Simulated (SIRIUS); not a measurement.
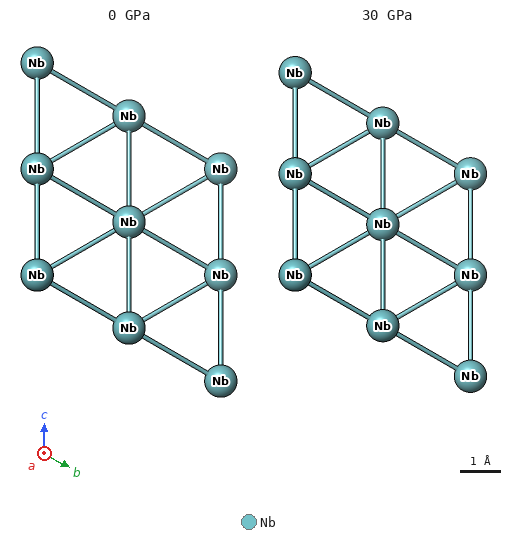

A crystal of Nb (set up in Im-3m), relaxed (cell and atoms) at several target pressures. The picture shows the first and the last member. Style: ball-and-stick. Shown: the cell of the calculation, repeated 1 × 2 × 2 with one cell outlined, along the a axis.

Computed with SIRIUS 7.10.0: PBE, dojo-sr-pbe-0.4.1-standard. Set-up: plane-wave cutoff 1127 eV; k-point mesh 6 × 6 × 6; occupations fermi-dirac; smearing width 0.05 eV; optimiser BFGS; no spin polarisation.

| pressure (GPa) | volume (Å³/atom) | a (Å) |
| --- | --- | --- |
| 0 | 17.835 | 2.851 |
| 5 | 17.333 | 2.824 |
| 10 | ? | ? |
| 20 | 16.113 | 2.756 |
| 30 | 15.514 | 2.721 |

Fill in the missing row.

Murnaghan's form V = V₀(1 + B′P/B₀)^(−1/B′), with V₀ = 17.835 Å³ from the row at zero pressure, fits the other rows with B₀ = 162 GPa and B′ = 3.84 (largest miss 0.011 Å³). At 10 GPa it gives 17.835 × (1 + 3.84 × 10/162)^(−1/3.84) = 16.874 Å³ per atom. The calculation gives 16.885 Å³/atom (a = 2.799 Å). The estimate is 0.011 Å³/atom too low. From the first member to the last: Nb–Nb 3.292 → 3.142 Å, Nb–Nb 2.851 → 2.721 Å.

The whole series:

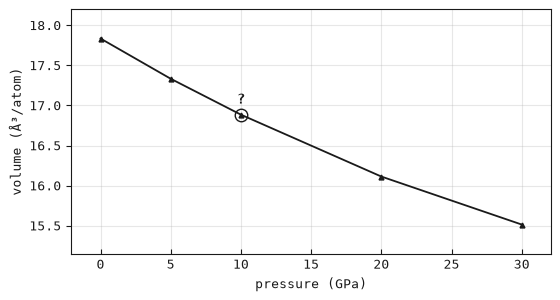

Whether another phase lies lower wasn't checked.

Cost: 5 timed runs behind this (PBE cell relaxation) took 18 to 23 s of wall time each (median 23 s), on one thread of Arm Neoverse V1. The hosts were shared with other jobs, which can slow a run.
